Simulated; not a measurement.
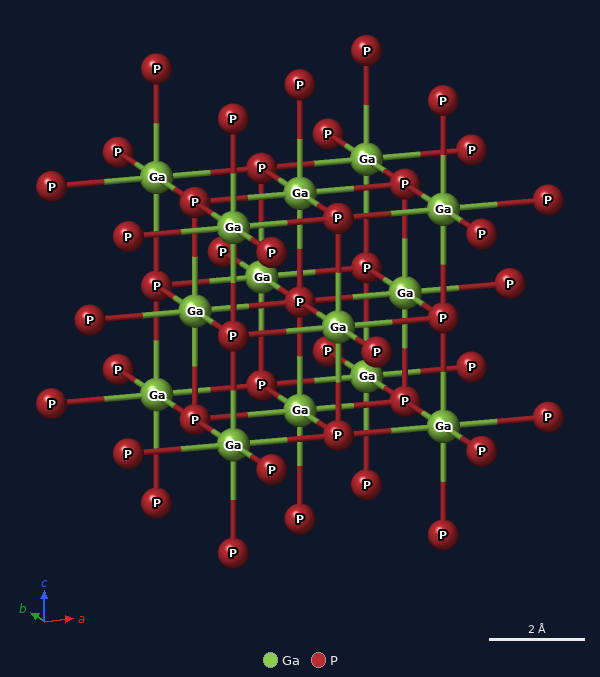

Reference structure: a symmetric starting cell of GaP (made from another compound by putting P in place of N). A ball-and-stick model of the conventional cell (4 times the calculation's cell), seen slightly off an axis. Lengths and directions refer to the drawn axes.

Level of theory: DFT PBE, scalar-relativistic, plane waves, PAW. (plane-wave cutoff 420 eV; k-point mesh 16 × 16 × 16; occupations gaussian; smearing width 0.1 eV; no spin polarisation)

The variant: All lengths are scaled by −0.7 % (volume −2.0 %), the atoms keeping their fractional coordinates. No relaxation follows. The starting cell wasn't computed here and needn't be at equilibrium, so the pressure needn't be due to the change alone.

**Predict the response.**

Some distances before and after: Ga–P 2.374 → 2.358 Å. The space group stays Fm-3m (No. 225). The pressure is 43.6 GPa (not all of it need come from the change, since the unchanged cell can be under pressure at this level too). All forces vanish by symmetry.

The PBE single point behind this (2 atoms in its input) took 2.3 s on one thread (processor not recorded). Command: `dft run input.yaml --threads 1 --pin off --max-ram 1331MiB --backend cpu --events-out ev --progress --plain --runs-dir out`. The program was a development build.
